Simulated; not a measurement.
Take the following structure.

```xyz
2
Lattice="3.1691 -0.0077 0.0525 -0.0077 3.0980 -0.1380 0.0525 -0.1380 3.2379" Properties=species:S:1:pos:R:3 pbc="T T T"
W     0.0000    0.0000    0.0000
W     1.6070    1.4762    1.5762
```

**What crystal do these data define?**

The element is tungsten. Strictly the space group is P-1 (No. 2, within 0.01 Å). It is a distorted form of a body-centred cubic structure, space group Im-3m (No. 229) within 0.25 Å: body-centred cubic (W type). The cell holds two atoms. W is surrounded by eight W in a distorted cubic arrangement at 2.64 to 2.86 Å. Some metal-metal contacts may not be counted. The bonds build a three-dimensional framework.

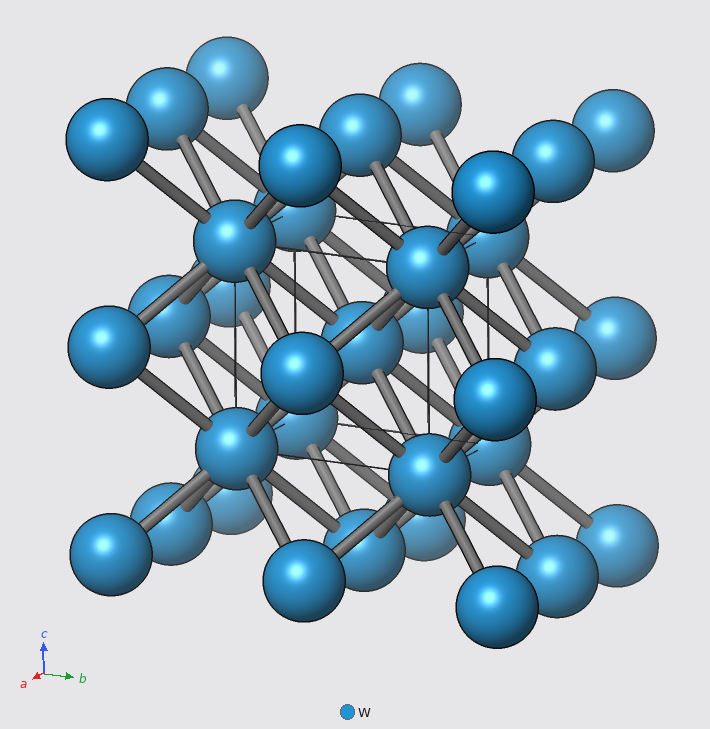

Ball-and-stick drawing of the structure, looking slightly off an axis. Thin lines show the drawn cell (a repeat of the simulation cell), with boundary atoms drawn in all their periodic places. Neighbours across the faces are drawn wherever a bond reaches them. Colours: tungsten blue.

The model was built from a measured structure from the Crystallography Open Database. The cell was then strained or its atoms displaced on purpose. The atoms were relaxed in a fixed cell with DFT r2SCAN, scalar-relativistic, plane waves, PAW.

The r2SCAN relaxation behind this needed 31 s of wall time on 2 threads of Intel Xeon Platinum 8488C (Sapphire Rapids), with a peak memory of 1.1 GiB. Launch command: `dft run input.yaml --threads 2 --pin off --max-ram 5120MiB --backend cpu --events-out ev --progress --plain --runs-dir out`. The host was shared, and the program was a development build.
